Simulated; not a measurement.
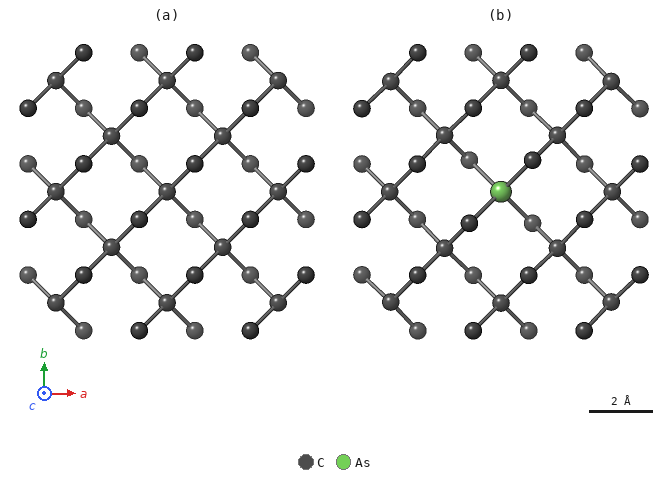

Left: perfect C. Right: the same region with one point defect, after relaxing the atoms in a supercell of 54 sites. Style: ball-and-stick. Shown: the atoms within 5.4 Å of one point, in a slice 3.4 Å thick across the line of sight, along the c axis.

The calculation used DFT, PBE, plane-wave PAW, default files, scalar-relativistic. Set-up: plane-wave cutoff 420 eV; k-point mesh 3 × 3 × 3; occupations fermi dirac; smearing width 0.01 eV; no spin polarisation. A uniform background neutralises the charged cell. The axes drawn are those of the host's conventional cell.

Which defect is it?

A carbon atom is replaced by arsenic.

The charge state of the cell is +1.

How does the lattice respond?

In the host the C atom has 4 C at 1.54 Å; the As atom ends with 4 C at 1.75 Å. Of the host's atoms, a carbon atom moves furthest from its site, by 0.21 Å. Relaxing the atoms from the host's sites lowers the energy by 6.58 eV.

Limits of the set-up: the periodic images lie only 7.6 Å apart, so the values are limited by the cell's size; the cell is charged, on a uniform background, and energies carry no finite-size correction.

Cost: the run behind this (54 atoms in its input) took 1.9 min of wall time on one thread of Arm Neoverse V1. The command was `dft run input.yaml --threads 1 --pin off --max-ram 3072MiB --backend cpu --events-out ev --progress --plain --runs-dir out`. The machine was shared with other jobs. The program was a development build.
